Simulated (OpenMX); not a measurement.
## TaSe2: 7 runs along one coordinate

System: TaSe2 (P-3m1, 3 atoms in the cell).
Method: Kohn-Sham DFT of a periodic cell, LDA, OpenMX 2013 LDA set, no spin polarisation (OpenMX 3.8.5).

The 7 runs differ only in the geometry, by an even scaling of the cell at fixed fractional positions. The structure derives from a Materials Project entry.

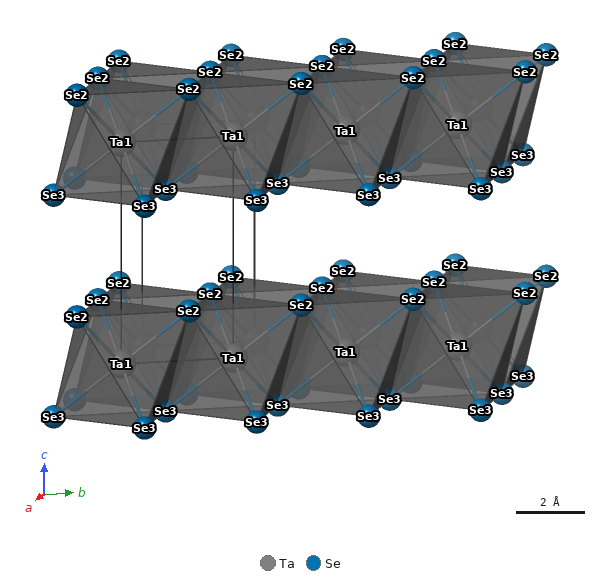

Figure 1. The structure of run 4 (polyhedral view of the cell of the calculation, repeated 1 × 3 × 1, seen slightly off an axis; polyhedra are completed across the faces of the cell; atoms are numbered from 1 in the order of the input).

### Input of run 4
```
System.CurrrentDirectory             ./
System.Name                          TaSe2
DATA.PATH                            ./DFT_DATA13
level.of.stdout                      1
level.of.fileout                     1
Species.Number                       2
<Definition.of.Atomic.Species
  Ta  Ta7.0-s3p2d2f1         Ta_CA13
  Se  Se7.0-s3p2d2           Se_CA13
Definition.of.Atomic.Species>

Atoms.Number                         3
Atoms.SpeciesAndCoordinates.Unit     FRAC
<Atoms.SpeciesAndCoordinates
    1  Ta    0.0000000000    0.0000000000    0.0000000000   6.500  6.500
    2  Se    0.3333333333    0.6666666667    0.2466072700   3.000  3.000
    3  Se    0.6666666667    0.3333333333    0.7533927300   3.000  3.000
Atoms.SpeciesAndCoordinates>

Atoms.UnitVectors.Unit               Ang
<Atoms.UnitVectors
     3.5098476785    0.0000000000    0.0000000000
    -1.7549238393    3.0396172530    0.0000000000
     0.0000000000    0.0000000000    6.5995988500
Atoms.UnitVectors>

scf.XcType                           LDA
scf.SpinPolarization                 off
scf.ElectronicTemperature            580.226
scf.energycutoff                     400.0
scf.maxIter                          100
scf.EigenvalueSolver                 band
scf.Kgrid                            9 9 5
scf.Mixing.Type                      rmm-diisk
scf.Init.Mixing.Weight               0.05
scf.Min.Mixing.Weight                0.001
scf.Max.Mixing.Weight                0.3
scf.Mixing.History                   25
scf.Mixing.StartPulay                8
scf.criterion                        1.0e-8
scf.stress.tensor                    on
MD.Type                              nomd
Band.dispersion                      on
Band.Nkpath                          9
<Band.kpath
   18   0.000000  0.000000  0.000000    0.500000  0.000000  0.000000  G M
   10   0.500000  0.000000  0.000000    0.333333  0.333333  0.000000  M K
   20   0.333333  0.333333  0.000000    0.000000  0.000000  0.000000  K G
    8   0.000000  0.000000  0.000000    0.000000  0.000000  0.500000  G A
   18   0.000000  0.000000  0.500000    0.500000  0.000000  0.500000  A L
   10   0.500000  0.000000  0.500000    0.333333  0.333333  0.500000  L H
   20   0.333333  0.333333  0.500000    0.000000  0.000000  0.500000  H A
    8   0.500000  0.000000  0.500000    0.500000  0.000000  0.000000  L M
    8   0.333333  0.333333  0.000000    0.333333  0.333333  0.500000  K H
Band.kpath>
```

Command:
```bash
openmx TaSe2.dat -nt 1 > TaSe2.std
```

Lattice vectors (Å) and fractional positions of run 4:
```
   3.509848    0.000000    0.000000
  -1.754924    3.039617    0.000000
   0.000000    0.000000    6.599599
Ta  0.000000  0.000000  0.000000
Se  0.333333  0.666667  0.246607
Se  0.666667  0.333333  0.753393
```

Run 2 has the same physical settings and fractional positions; its lattice vectors (Å) are:
```
   3.462411    0.000000    0.000000
  -1.731206    2.998536    0.000000
   0.000000    0.000000    6.510404
```

### Results, with one run withheld

| run | volume per atom (Å³) | free energy per atom, from the lowest run given (meV) |
| --- | --- | --- |
| 1 | 22.061 | 0.00 |
| 2 | 22.531 | ? |
| 3 | 23.000 | 5.09 |
| 4 | 23.469 | 17.04 |
| 5 | 23.939 | 34.43 |
| 6 | 24.408 | 56.73 |
| 7 | 24.878 | 83.41 |

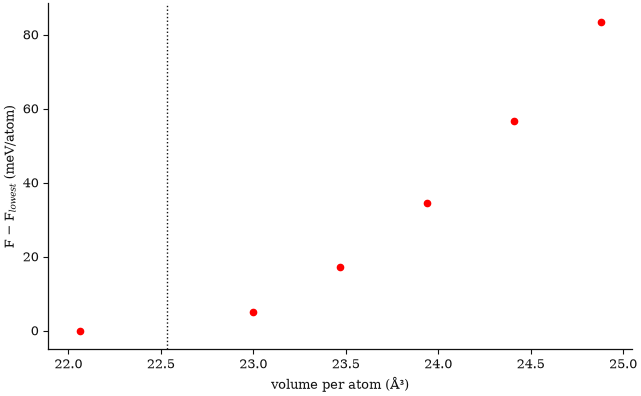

Figure 2. Free energy per atom of the runs given; the dotted line marks run 2.

Estimate the energy of run 2 from the others.

A cubic polynomial in V^(−2/3) (the Birch–Murnaghan form), fitted to the 6 runs given, misses them by at most 0.02 meV per atom. With x = V^(−2/3) − 0.12156 Å⁻², it reads F = 21.181 − 10050 x + 1.1185e+06 x² + 5.3492e+05 x³ (meV per atom). At run 2 it gives −0.82 meV per atom, and the run itself gives −0.83. The fit has its minimum at 22.348 Å³ per atom, where V d²F/dV² gives 114 GPa. Cell shape and fractional positions are held, so this is the stiffness under even scaling; the relaxed bulk modulus wasn't computed and can be far lower in a crystal of layers, chains or molecules like this one.

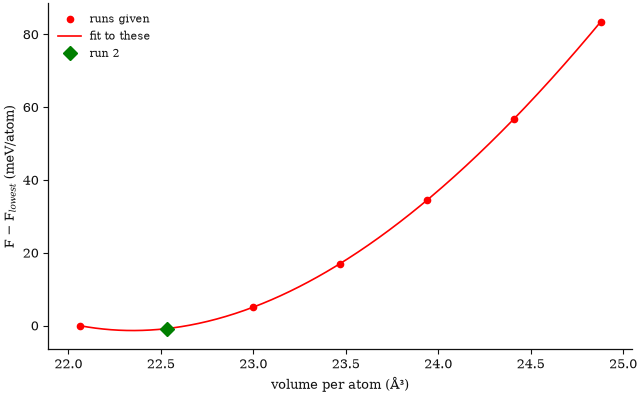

Figure 3. The fit and the withheld run.

### Some lines of the output (run 2)
```
[...]
  Cell_Volume =    456.134003309066 (Bohr^3)
        Total energy (Hartree) at MD = 1
   kloop=0
   kloop=1
   kloop=202
```

Notes: Spin–orbit coupling is left out, which matters for Ta. With a small basis of atomic orbitals these values can differ much from converged plane-wave results.

Wall-clock times with 3 atoms in the input: LDA single point (6 runs), 1.7 to 2.2 min each; LDA band structure, 2 min. They ran on one thread of Arm Neoverse V2. This isn't a like-for-like benchmark. The hosts were shared with other jobs, which can slow a run.
